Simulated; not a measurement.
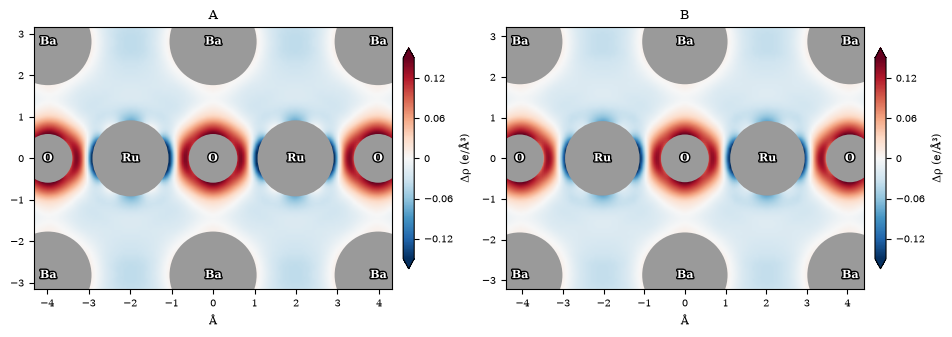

BaRuO$_{3}$: deformation density on the (101) plane of the conventional cell at two volumes, with the same fractional coordinates and one colour scale. Grey discs cover the cores. Panel A has 94 % of the volume of panel B.

Space group Pm-3m; spin-polarised. It comes out metallic at this level (no Hubbard term), which in such compounds can be an artefact. The cell comes from a database of computed structures, not from a measurement.

Computed with an electronic-structure code, DFT PBE, scalar-relativistic, plane waves, PAW.

What changes between the database cell and the scaled one?

From B to A, Ba–O goes from 2.87 to 2.81 Å, and Δρ at its midpoint stays at about zero.
The pressure is −1.0 GPa in B and 7.5 GPa in A.
Bader charges in B: Ba +1.56, Ru +1.70 and O −1.09 e; in A: Ba +1.54, Ru +1.73 and O −1.09 e.
The rearranged charge is 0.25 e an atom in B and 0.25 e in A.
The net moment is 2.47 μB a cell in B and 1.71 μB in A.

Run times: 56 s (base cell) and 54 s (scaled cell), on 2 threads of Intel(R) Xeon(R) Processor @ 2.50GHz (Skylake/Cascade Lake), with other jobs on the host.
